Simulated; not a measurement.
## Geometry relaxation, with input and output: TiO₂ (part 2 of 3)

Continued. System: TiO₂ (C2/c, 12 atoms in the cell). Method: DFT, PBE, plane waves, PAW, no spin polarisation; cutoff 420 eV, 6×6×6 k-mesh, Gaussian smearing of 0.02 eV. The structure derives from a Materials Project entry. Some settings of this run were made unusual or wrong on purpose.

Geometry of the input (Å; fractional positions):
```
4.3283  0.0000  -0.0546
0.0000  4.2980  0.0000
-2.2119  0.0000  3.9960
Ti 0.5000  0.3773  0.2500
Ti 0.5000  0.6227  0.7500
Ti -0.0000  0.8773  0.2500
Ti 0.0000  0.1227  0.7500
O  0.2037  0.8720  0.6594
O  0.7963  0.1280  0.3406
O  0.7963  0.8720  0.8406
O  0.2037  0.1280  0.1594
O  0.7037  0.3720  0.6594
O  0.2963  0.6280  0.3406
O  0.2963  0.3720  0.8406
O  0.7037  0.6280  0.1594
```

Log, continued
```
SCF iter   1: F=—  HF=-14520.138695 eV  |F-HF|=—  |Δ(HF+E_count)|=         —  Δρ=2.12e-4  dr2=1.54e-5  ethr=3.22e-7  ⟨swp⟩=2.0  Hψ=8786  notcnv=0  defer=69
preconditioner: auto → Resta (q_TF=auto, 2.850 Å⁻¹)  ε∞=5.5  [insulator: Δε(μ)=0.277 eV  Ē_g=19.107 eV  σ=0.020 eV  W_gap=1.00  n_scr=24 (ndim 8)  ℏωp=40.5 eV  f_vac=0.000  D(μ)=0.00/eV (n_scr^D=0)  ε∞_Penn≈5.5]
SCF iter   2: F=—  HF=-14520.138610 eV  |F-HF|=—  |Δ(HF+E_count)|=   8.50e-5  Δρ=1.08e-4  dr2=3.87e-6  ethr=1.60e-8  ⟨swp⟩=2.5  Hψ=7123  notcnv=0  defer=63
SCF iter   3: F=—  HF=-14520.138609 eV  |F-HF|=—  |Δ(HF+E_count)|=   5.72e-7  Δρ=1.23e-5  dr2=6.83e-8  ethr=4.03e-9  ⟨swp⟩=2.0  Hψ=7644  notcnv=0  defer=63
iter 4 did not close the SCF: its close was put off for the readings that it lacked (scf_convergence_deferred on its scf_iter line)
SCF iter   4: F=-14520.138609 eV  HF=-14520.138609 eV  |F-HF|=7.73e-10  |Δ(HF+E_count)|=   4.26e-9  Δρ=2.92e-6  dr2=3.03e-9  ethr=7.12e-11  ⟨swp⟩=2.2  Hψ=7316  notcnv=0  defer=63
iter 5 did not close the SCF: its close was put off for the readings that it lacked (scf_convergence_deferred on its scf_iter line)
SCF iter   5: F=-14520.138609 eV  HF=-14520.138609 eV  |F-HF|=2.55e-11  |Δ(HF+E_count)|=   1.02e-9  Δρ=3.72e-7  dr2=5.97e-11  ethr=3.16e-12  ⟨swp⟩=2.4  Hψ=8302  notcnv=0  defer=63
SCF iter   6: F=-14520.138609 eV  HF=-14520.138609 eV  |F-HF|=1.82e-12  |Δ(HF+E_count)|=  3.27e-11  Δρ=9.49e-8  dr2=3.85e-12  ethr=1.00e-12  ⟨swp⟩=4.5  Hψ=11932  notcnv=0
SCF 15 converged in 6 iterations: F = -14520.138609 eV  dr2 = 3.85e-12
relax step  15: F+E_penalty+E_count = -14520.13860922 eV  Δ(F+E_penalty+E_count) = -5.453e-5 eV  max|allowed force component| = 2.938e-3 eV/Å  Δτ_max = 0.0010 Å  (6 SCF iters, accepted)
```

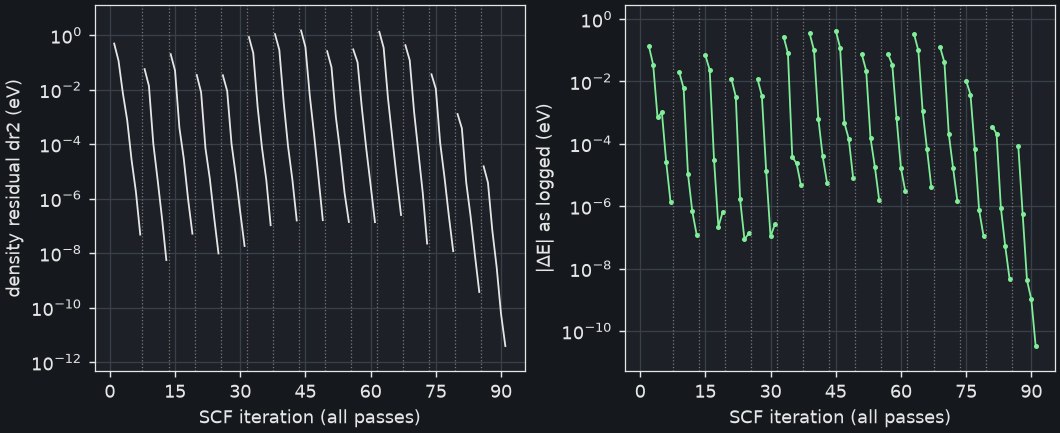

**Figure 1.** Convergence of the self-consistent field: density residual dr2 and size of the energy change against the SCF iteration. The dotted lines part the SCF passes of the relaxation: geometry steps, rejected trials and re-solves on a re-selected basis. The 15 passes take 6 to 7 iterations each, 91 in all.

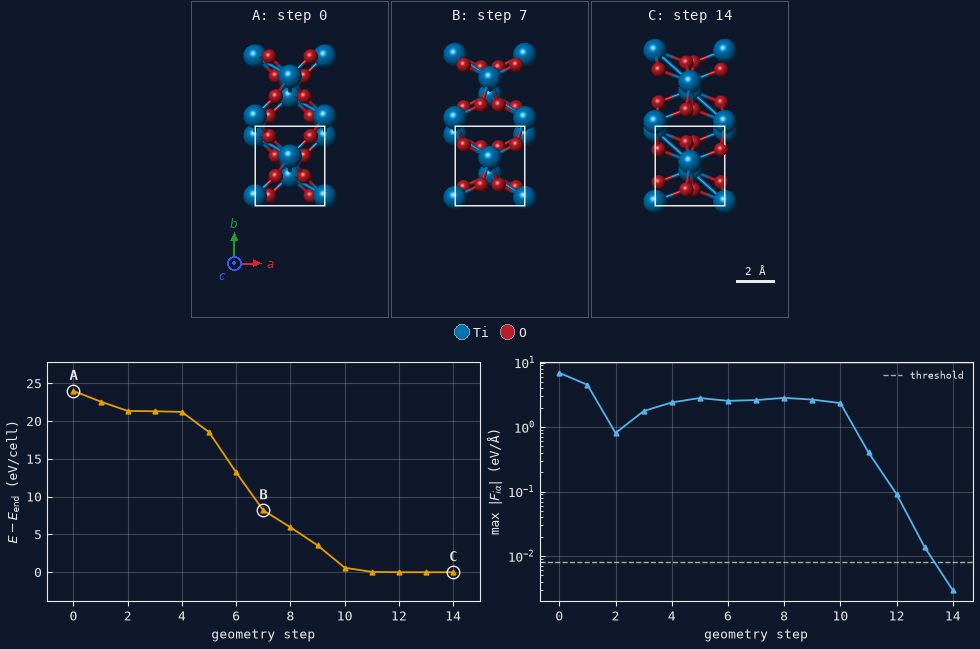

**Figure 2.** Frames of the relaxation (ball-and-stick view of the cell of the calculation, repeated 1 × 2 × 1, along the c axis) above the curves, on which the letters mark them (the first geometry is step 0 here and step 1 in the log).

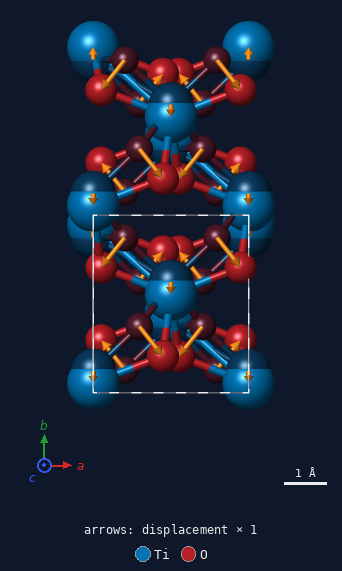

**Figure 3.** Start (faint) and end (solid) with the displacements as orange arrows, at true length (ball-and-stick view of the cell of the calculation, repeated 1 × 2 × 1, along the c axis). The energy falls by 24.001 eV per cell of the calculation in 14 geometry steps. Largest force component: 6.9 eV/Å at the start, 0.0029 eV/Å at the end. The largest moves, 0.92 Å, are those of 8 atoms (O5, O6, O7, O8 and others). Largest moves by element: O 0.92 Å, Ti 0.30 Å. The cell doesn't change. Among the contacts that change: Ti1–Ti4 2.490 → 2.801 Å, Ti1–O6 1.562 → 1.809 Å, Ti1–O10 1.572 → 1.785 Å, Ti1–Ti2 2.515 → 2.330 Å. Among the angles that change: Ti1–O8–Ti3 153.5° → 116.1°, Ti3–O8–Ti4 103.8° → 83.8°, Ti1–O8–Ti4 102.8° → 105.7°. The space group stays C2/c (No. 15). (Atoms are counted from 1 in the order of the input.)

```
SCF converged after 6 iterations
Free energy (F): -14520.138609 eV
Harris-Foulkes:  -14520.138609 eV  (|F-HF|=1.82e-12)
Internal energy: -14520.138609 eV  (E = F + TS)
E sigma→0 (E₀):  -14520.138609 eV
Fermi energy:    21.202196 eV
--- Per-component energies (eV) ---
  E_band       = 179.450664
  E_kinetic    = 2679.708321
  E_local      = -3752.094601  (includes V_loc(G=0)·N_el)
  E_nonlocal   = 424.076040
  E_hartree    = 1562.748372
  E_xc         = -1024.477173
  E_vxc        = -1301.872080  (∫ρ·V_xc dr)
  E_paw        = -5476.640748  (= ΣΔE_a)
  E_vpaw       = -995.884537  (= ΣTr[D̂ρ^β])
  E_aug_tail   = 0.020735  (compensation charges beyond the density's cutoff)
  E_ewald      = -8933.479555
  E_smearing   = -0.000000  (= −TS)
  E_closure    = -0.000000  (closes the sum)
  Σ components = -14520.138609   (vs F -14520.138609, Δ=0.00e0)
--- Forces (eV/Å), atoms counted from 1 ---
  atom   1  Ti     0.00000000    -0.00169722    -0.00000000
  atom   2  Ti    -0.00000000     0.00169722     0.00000000
  atom   3  Ti     0.00000000    -0.00169722    -0.00000000
  atom   4  Ti    -0.00000000     0.00169722     0.00000000
  atom   5  O      0.00293775    -0.00119665    -0.00178047
  atom   6  O     -0.00293775     0.00119665     0.00178047
  atom   7  O     -0.00293775    -0.00119665     0.00178047
  atom   8  O      0.00293775     0.00119665    -0.00178047
  atom   9  O      0.00293775    -0.00119665    -0.00178047
  atom  10  O     -0.00293775     0.00119665     0.00178047
  atom  11  O     -0.00293775    -0.00119665     0.00178047
  atom  12  O      0.00293775     0.00119665    -0.00178047
  max |Σ_I F_I| component: 3.69e-18 eV/Å
--- Stress (GPa, compression-positive) ---
      243.465269      -0.000000    -104.203081
       -0.000000     272.984573       0.000000
     -104.203081       0.000000     314.378673
  P = ⅓ Tr σ = 276.9428 GPa (2769.428 kbar)
--- Band table (eV; the first three rows and the last of 80) ---
  k-point 0: bands = ["-36.2841", "-36.0767", "-35.6759", "-35.6343", "-14.4781", "-14.3916", "-13.7108", "-13.1017", "-12.6830", "-12.4428", "-12.4163", "-12.4108", "-12.3232", "-12.2858", "-11.6450", "-11.5204", "-2.2718", "-0.3567", "2.0011", "2.0794", "2.2151", "2.3476", "2.5624", "2.7190", "10.1162", "10.8237", "11.2662", "11.9442", "11.9935", "12.5245", "14.0980", "14.6497", "14.8626", "14.9303", "15.2429", "15.3411", "16.7127", "16.8296", "17.5122", "17.6880", "17.8972", "18.1743", "18.6868", "18.6917", "18.7430", "19.5361", "19.6771", "20.2151", "21.3404", "22.1836", "22.7432", "23.4206", "23.8447", "23.9365", "23.9882", "24.5082", "24.9473", "25.9811", "26.5365", "27.2923"]
  k-point 1: bands = ["-36.2429", "-36.0510", "-35.7039", "-35.6804", "-14.3091", "-14.2892", "-13.5941", "-13.1106", "-12.7096", "-12.5602", "-12.5151", "-12.3562", "-12.3151", "-12.2752", "-11.7607", "-11.7285", "-2.0069", "-0.2085", "1.6517", "1.8384", "2.0813", "2.1250", "2.7367", "3.0613", "10.3939", "11.1409", "11.5396", "11.9981", "12.1684", "12.5609", "13.7921", "14.5639", "14.6696", "14.8196", "15.0975", "15.4263", "16.6010", "16.6248", "17.1551", "17.1593", "18.3348", "18.3581", "18.5679", "18.6880", "19.0347", "19.1815", "19.6240", "19.9774", "21.8208", "22.2531", "22.9431", "23.6874", "23.8244", "23.9296", "24.1802", "24.4647", "24.9046", "26.0685", "26.3392", "27.2447"]
  k-point 2: bands = ["-36.1288", "-35.9799", "-35.8043", "-35.7796", "-14.0037", "-13.8372", "-13.2857", "-13.2372", "-12.7718", "-12.7337", "-12.6563", "-12.4595", "-12.3740", "-12.2527", "-12.0720", "-12.0608", "-1.3094", "0.1748", "0.6527", "1.2602", "2.2891", "2.3355", "2.7527", "3.0680", "11.1410", "11.7629", "12.1926", "12.4069", "12.5729", "12.6201", "13.2944", "14.0044", "14.2041", "14.5547", "14.6181", "15.5127", "15.9228", "16.4825", "16.8397", "17.1077", "17.8983", "18.2017", "18.7656", "18.9067", "19.1166", "19.2438", "19.4192", "19.6209", "22.4523", "22.4683", "23.2460", "23.4846", "24.0725", "24.4772", "24.5733", "24.8136", "24.9759", "25.7459", "26.3006", "26.5807"]
  k-point 79: bands = ["-35.9770", "-35.9770", "-35.8710", "-35.8710", "-13.5326", "-13.5326", "-13.5090", "-13.5090", "-12.8433", "-12.8433", "-12.5074", "-12.5074", "-12.4042", "-12.4042", "-12.1951", "-12.1951", "0.2139", "0.2139", "0.6914", "0.6914", "2.2055", "2.2055", "2.8265", "2.8265", "11.1493", "11.1493", "12.1006", "12.1006", "12.8046", "12.8046", "13.6134", "13.6134", "14.5491", "14.5491", "15.0587", "15.0587", "15.6804", "15.6804", "17.0028", "17.0028", "17.6579", "17.6579", "18.8714", "18.8714", "19.6285", "19.6285", "19.7141", "19.7141", "23.1041", "23.1041", "23.3224", "23.3224", "23.9024", "23.9024", "24.3890", "24.3890", "25.6080", "25.6080", "25.8560", "25.8560"]
--- Relaxed structure (15 steps of the walk, 15 accepted, 0 SCFs on fresh bases) ---
  F+E_penalty+E_count = -14520.13860922 eV   max|allowed force component| = 2.938e-3 eV/Å
  atoms:
    - { symbol: Ti, position: [0.49999999999999994, 0.4460243873515354, 0.24999999999999997] }
    - { symbol: Ti, position: [0.4999999999999999, 0.5539756126484643, 0.7499999999999999] }
    - { symbol: Ti, position: [-2.7755575615628914e-17, 0.9460243873515354, 0.24999999999999994] }
    - { symbol: Ti, position: [-5.551115123125783e-17, 0.053975612648464615, 0.7499999999999999] }
    - { symbol: O, position: [0.05198301561367916, 0.704769457452539, 0.5671564631412906] }
    - { symbol: O, position: [0.9480169843863208, 0.2952305425474608, 0.43284353685870935] }
    - { symbol: O, position: [0.9480169843863206, 0.7047694574525392, 0.9328435368587092] }
    - { symbol: O, position: [0.05198301561367921, 0.2952305425474608, 0.06715646314129055] }
    - { symbol: O, position: [0.5519830156136791, 0.20476945745253908, 0.5671564631412906] }
    - { symbol: O, position: [0.44801698438632076, 0.7952305425474608, 0.43284353685870935] }
    - { symbol: O, position: [0.44801698438632065, 0.20476945745253913, 0.9328435368587091] }
    - { symbol: O, position: [0.5519830156136791, 0.7952305425474607, 0.06715646314129056] }
```

Trajectory as extended XYZ (Å, eV, eV/Å), 15 frames, from step=1 to step=15
```
12
Lattice="4.3283 0.0000 -0.0546 0.0000 4.2980 0.0000 -2.2119 0.0000 3.9960" Properties=species:S:1:pos:R:3:forces:R:3 step=1 energy=-14496.13773
Ti    1.6112    1.6217    0.9717    0.0000   1.2731   0.0000
Ti    0.5052    2.6764    2.9697    0.0000  -1.2731   0.0000
Ti   -0.5530    3.7707    0.9990    0.0000   1.2731   0.0000
Ti   -1.6589    0.5273    2.9970    0.0000  -1.2731   0.0000
O    -0.5769    3.7480    2.6237   -0.6169  -0.0375   6.9180
O     2.6933    0.5500    1.3177    0.6169   0.0375  -6.9180
O     1.5874    3.7480    3.3157    0.6169  -0.0375  -6.9180
O     0.5290    0.5500    0.6257   -0.6169   0.0375   6.9180
O     1.5872    1.5990    2.5964   -0.6169  -0.0375   6.9180
O     0.5292    2.6991    1.3450    0.6169   0.0375  -6.9180
O    -0.5768    1.5990    3.3430    0.6169  -0.0375  -6.9180
O     2.6932    2.6991    0.5984   -0.6169   0.0375   6.9180
12
Lattice="4.3283 0.0000 -0.0546 0.0000 4.2980 0.0000 -2.2119 0.0000 3.9960" Properties=species:S:1:pos:R:3:forces:R:3 step=2 energy=-14497.53885
Ti    1.6112    1.6267    0.9717    0.0000   0.7988   0.0000
Ti    0.5052    2.6713    2.9697    0.0000  -0.7988   0.0000
Ti   -0.5530    3.7757    0.9990    0.0000   0.7988   0.0000
Ti   -1.6589    0.5223    2.9970    0.0000  -0.7988   0.0000
O    -0.5793    3.7449    2.6538   -0.4118  -0.2061   4.5082
O     2.6957    0.5532    1.2876    0.4118   0.2061  -4.5082
O     1.5898    3.7449    3.2856    0.4118  -0.2061  -4.5082
O     0.5266    0.5532    0.6558   -0.4118   0.2061   4.5082
O     1.5848    1.5959    2.6265   -0.4118  -0.2061   4.5082
O     0.5316    2.7022    1.3149    0.4118   0.2061  -4.5082
O    -0.5744    1.5959    3.3129    0.4118  -0.2061  -4.5082
O     2.6908    2.7022    0.6285   -0.4118   0.2061   4.5082
12
Lattice="4.3283 0.0000 -0.0546 0.0000 4.2980 0.0000 -2.2119 0.0000 3.9960" Properties=species:S:1:pos:R:3:forces:R:3 step=3 energy=-14498.78810
Ti    1.6112    1.6402    0.9717    0.0000   0.3266   0.0000
Ti    0.5052    2.6578    2.9697    0.0000  -0.3266   0.0000
Ti   -0.5530    3.7892    0.9990    0.0000   0.3266   0.0000
Ti   -1.6589    0.5088    2.9970    0.0000  -0.3266   0.0000
O    -0.5819    3.7301    2.7120   -0.4847  -0.1497   0.8076
O     2.6983    0.5679    1.2295    0.4847   0.1497  -0.8076
O     1.5923    3.7301    3.2275    0.4847  -0.1497  -0.8076
O     0.5241    0.5679    0.7139   -0.4847   0.1497   0.8076
O     1.5823    1.5811    2.6846   -0.4847  -0.1497   0.8076
O     0.5341    2.7170    1.2568    0.4847   0.1497  -0.8076
O    -0.5718    1.5811    3.2548    0.4847  -0.1497  -0.8076
O     2.6882    2.7170    0.6866   -0.4847   0.1497   0.8076
```

The run behind this (12 atoms in its input) took 4 min of wall time on one thread of AMD EPYC 7R43 (Zen 3), with a peak memory of 0.58 GiB. Command: `dft run input.yaml --threads 1 --pin off --max-ram 2560MiB --backend cpu --events-out ev --progress --plain --runs-dir out`. The host was shared, so the time is rough. The program was a development build.
